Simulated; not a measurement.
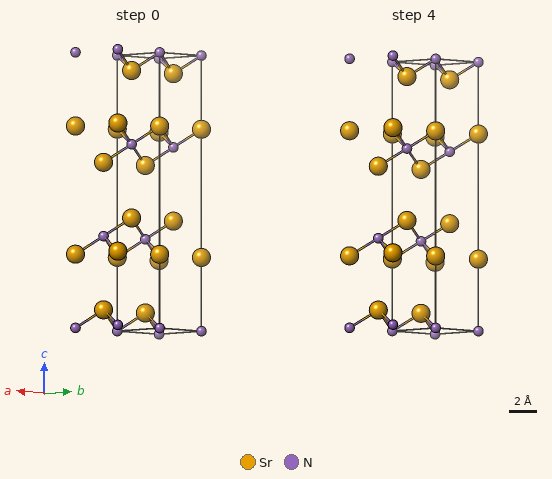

The structure of a crystal of Sr$_{2}$N (a generated structure, set up in R-3m) before (left) and after (right) a relaxation, at one scale.

The picture is a ball-and-stick view of the conventional cell (3 times the calculation's cell), repeated 2 × 1 × 1 with one cell outlined, seen from a free direction. Lengths and directions refer to the drawn axes.

Case: Ba → Sr on all its sites, cell and atoms relaxed.

All numbers below come from an electronic-structure code, DFT PBEsol, scalar-relativistic, plane waves, PAW. (plane-wave cutoff 420 eV; k-point mesh 15 × 15 × 15; occupations gaussian; smearing width 0.1 eV; no spin polarisation; cell and atoms relaxed; force threshold 0.01 eV/Å; at most 60 steps)

Question: Describe what moved and what it gained.

Answer: Over 2 accepted moves (4 points after the start) the energy falls by 34.0 meV per cell of the calculation. The largest force component goes from 0.12 to 0.0098 eV/Å. Pressure: 0.90 GPa at the start and 0.00 GPa at the end. The line search rejected the trial step at point 1 of the run. The SCF was repeated once at an unchanged geometry on a basis and grid sized afresh for the cell, which shifted the energy by 2.1 meV per cell of the calculation at most. No atom moves by more than 0.005 Å relative to the cell. Cell: a = b 3.705 → 3.789 Å (+2.3 %), c 21.182 → 20.671 Å (−2.4 %). Volume +2.1 %. Near-neighbour distances that change, for instance: N–Sr 2.554 → 2.576 Å, Sr–Sr 3.515 → 3.493 Å. The space group stays R-3m (No. 166).

Time and hardware: the PBEsol cell relaxation behind this (3 atoms in its input) took 1.8 min of wall time on one thread (processor not recorded). The command was `dft run input.yaml --threads 1 --pin off --max-ram 1331MiB --backend cpu --events-out ev --progress --plain --runs-dir out`. The program was a development build.
